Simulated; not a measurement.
System: rocksalt MgS, space group Fm-3m (No. 225), 2 atoms in the primitive cell, in a cell relaxed beforehand; cubic a = 5.128 Å. Here all lengths are changed by ±0.5 %, and the atoms are carried along without relaxing. Computed with an electronic-structure code: LDA, built-in PAW set, no spin polarisation, no spin-orbit coupling, 8×8×8 k mesh, 420 eV cutoff, fixed occupations.

Unstrained, the conduction levels that are followed lie 2.65 eV (X), 3.83 eV (Γ) and 4.43 eV (L) above the valence top at Γ.

How will the band edges respond?

For each 1 % of strain: −61 meV at X, −247 meV at Γ and −42 meV at L. Over dlnV = 3 % that gives deformation potentials of −2.0 eV at X, −8.2 eV at Γ and −1.4 eV at L, against the valence top.

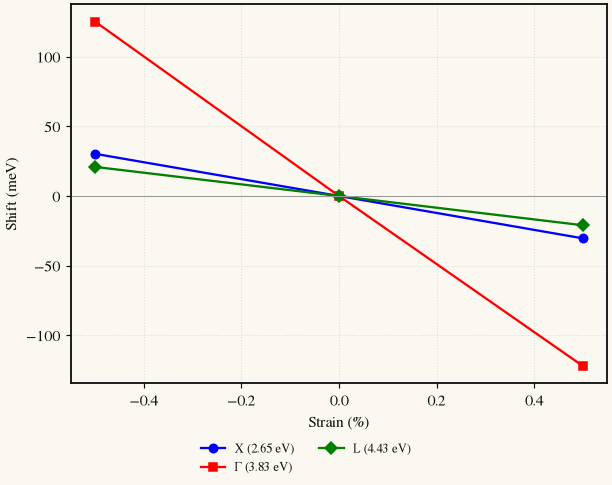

Shifts of the lowest conduction level at the points named, against the centre of the valence top at Γ (unstrained energies in the legend).

The PAW data sets were made with another functional. LDA, GGA and most meta-GGA functionals understate gaps.

Cost: 3 timed runs behind this (inputs of 2 atoms) took 0.64 to 0.66 s of wall time each, on one thread of Intel Xeon 6975P-C (Granite Rapids). The hosts were shared with other jobs. The program was a development build.
